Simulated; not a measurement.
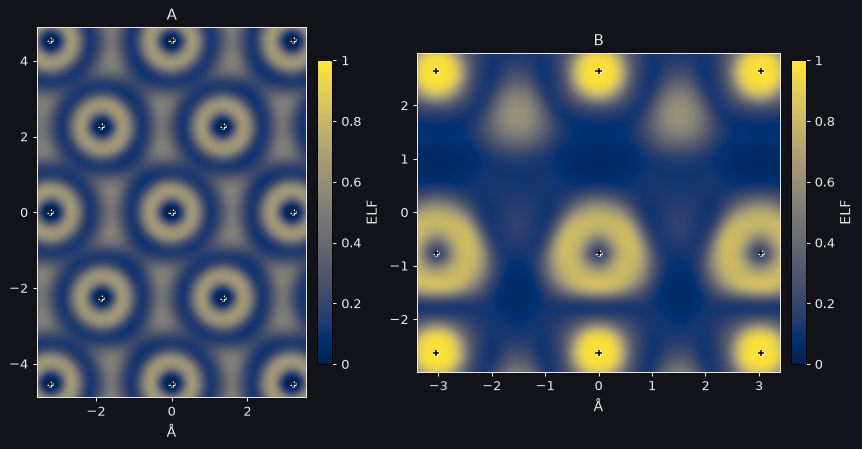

The electron localisation function of 2 systems, each on a plane through atoms (crosses mark nuclei in the plane).

Method: DFT PBEsol, scalar-relativistic, plane waves, PAW.

System 1: Ti, the (11̄0) plane of the conventional cell. Space group P4/nmm; not relaxed (largest force 1.2 eV/Å); computed without spin polarisation.

```yaml
crystal:
  lattice:
    - [3.21023, 0.00000, 0.00000]
    - [0.00000, 3.21023, 0.00000]
    - [0.00000, 0.00000, 3.21023]
  atoms:
    - { symbol: Ti, position: [0.50000, 0.00000, 0.78894] }
    - { symbol: Ti, position: [0.00000, 0.50000, 0.21106] }
```

System 2: CoO, the (100) plane of the cell of the magnetic structure. Space group P6₃mc; a cell that goes back to a database of computed crystals (as listed there, or changed since), not necessarily the ambient phase; spin-polarised.

```cif
data_structure
_symmetry_space_group_name_H-M 'P 1'
_symmetry_Int_Tables_number 1
_cell_length_a 3.0420
_cell_length_b 3.0420
_cell_length_c 5.2711
_cell_angle_alpha 90.000
_cell_angle_beta 90.000
_cell_angle_gamma 120.000
_cell_volume 42.24
loop_
_atom_site_label
_atom_site_type_symbol
_atom_site_fract_x
_atom_site_fract_y
_atom_site_fract_z
_atom_site_occupancy
Co1 Co 0.00000 0.00000 0.01011 1
Co2 Co 0.33333 0.66667 0.51011 1
O1 O 0.00000 0.00000 0.36489 1
O2 O 0.33333 0.66667 0.86489 1
```

> Match each panel to its system.

Panel A is system 1, Ti: the plane holds Ti. Ti–Ti (2.64 Å): the ELF is about 0.15 at the midpoint; no shared electron pair shows on this line. Panel B is system 2, CoO: the plane holds Co and O. Co–O (1.87 Å): the ELF peaks at about 0.85 in the valence shell of O, 0.6 Å from its nucleus, and is about 0.20 at the midpoint: no localised pair shows between them.

Wall-clock times: PBEsol single point (2 atoms), 6.9 s on 2 threads of virtual AMD Turin (Zen 5); PBEsol cell relaxation (4 atoms), 4.4 min on 2 threads of Intel Xeon Platinum 8488C (Sapphire Rapids). Launch command of the longer: `dft run input.yaml --threads 2 --pin off --max-ram 6144MiB --backend cpu --events-out ev --progress --plain --runs-dir out`. This isn't a like-for-like benchmark. The hosts were shared with other jobs. The program was a development build.
